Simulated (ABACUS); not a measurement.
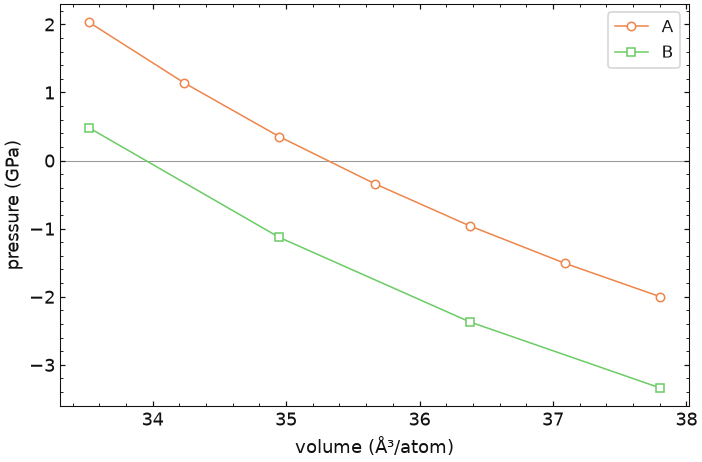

The picture above shows the pressure against volume, with one curve for each functional, for CdI₂ (space group P-3m1). The labels are replaced by letters. In alphabetical order the cases are: LDA; PBEsol.

How it was computed, with ABACUS 3.10.1: DFT in plane waves or numerical atomic orbitals with pseudopotentials, no spin polarisation; energies at scaled volumes of the given cell, shape and fractions fixed, counted from the fit's minimum, third-order Birch-Murnaghan fit. All runs: no spin polarisation.

```json
{"setting": "occupations", "value": "Fermi–Dirac"}
{"setting": "smearing width", "value": "0.05 eV"}
{"setting": "wave cutoff", "value": "1401 eV"}
{"setting": "density cutoff", "value": "5606 eV"}
```

> Which letter stands for which functional?

A: PBEsol; B: LDA.

Note: shape and atomic fractions are frozen while scaling, which makes layered, chain and framework solids too stiff.

Timing: 13 timed runs behind this (inputs of 3 atoms) took 31 s to 3.8 min of wall time each (median 32 s), on 4 MPI ranks of Intel Xeon Platinum 8488C (Sapphire Rapids) or Intel Xeon Platinum 8559C (Emerald Rapids). The hosts were shared with other jobs, which can slow a run.
